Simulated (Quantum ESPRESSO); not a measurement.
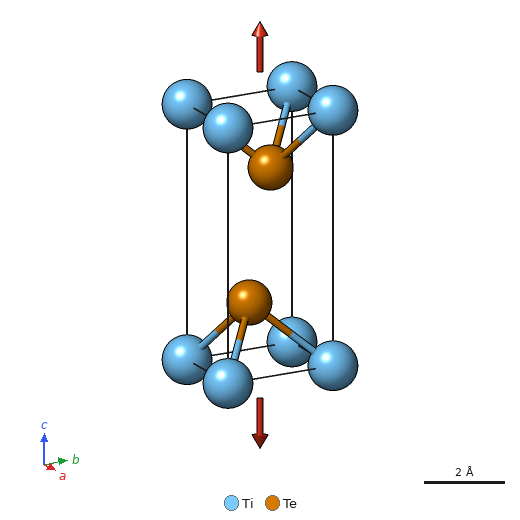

TiTe2, cadmium iodide (CdI₂, 1T) type, space group P-3m1 (No. 164). The run's cell of 3 atoms is drawn unstrained, with atoms on its boundary repeated; the arrows mark the Cartesian direction z (along c), along which it is stretched or compressed while the other dimensions are held. The atoms were relaxed at each strain. The cell is a structure as deposited in the Crystallography Open Database.

Alike in all runs: Quantum ESPRESSO 7.5; functional PBEsol; potentials GBRV 1.5 PBEsol; cutoff 612 eV; k mesh 8 × 8 × 4 on the run's cell of 3 atoms; occupations fermi-dirac, width 0.05 eV; no spin polarisation; no spin-orbit coupling. Stress is positive in compression, averaged over the directions named.

| strain (%) | ΔE (meV/atom) | stress along z (GPa) | stress across, x/y (GPa) |
| --- | --- | --- | --- |
| −4 | -2.4 | 0.82 | -1.50 |
| −2 | -2.9 | -0.41 | -1.83 |
| −1 | -1.8 | -0.82 | -1.93 |
| 0 | 0.0 | -1.24 | -2.06 |
| +1 | ? | ? | ? |
| +2 | 5.1 | -1.76 | -2.20 |
| +4 | 11.6 | -2.01 | -2.27 |

### How stiff is the crystal along the strain, and what belongs in the row left out?

The slope at zero strain is -35 GPa per unit strain, so the relaxed-ion stiffness of this cell along z (C33 in these Cartesian axes) is about 35 GPa. The fit puts the stress at +1 % at -1.55 GPa. The run gave -1.54 GPa along, -2.14 GPa across and ΔE = 2.4 meV/atom.

### At which strain does the stress along the strained direction vanish?

Near −2.7 %: the cell as given is stretched along it at this level of theory (-1.2 GPa), so the energy is least there and not at zero.

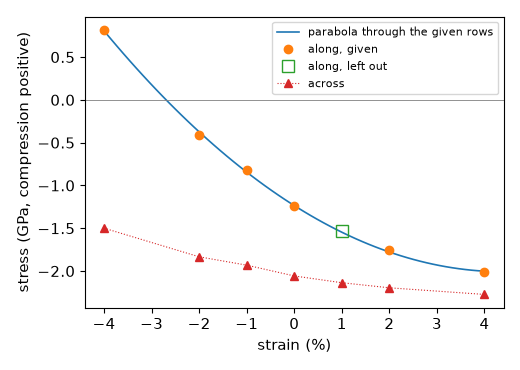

Stress against strain.

Caveat: GGAs such as PBE, without a dispersion term, bind van der Waals layers too weakly, while LDA tends to overbind them.

Cost: 7 timed runs behind this (PBEsol relaxation; inputs of 3 atoms) took 46 to 89 s of wall time each (median 80 s), on 2 MPI ranks of Intel Xeon Platinum 8488C (Sapphire Rapids). Launch command: `OMP_NUM_THREADS=1 mpirun -n 2 pw.x -nk 2 -in pw.in > pw.out`. The hosts were shared, so the times are rough.
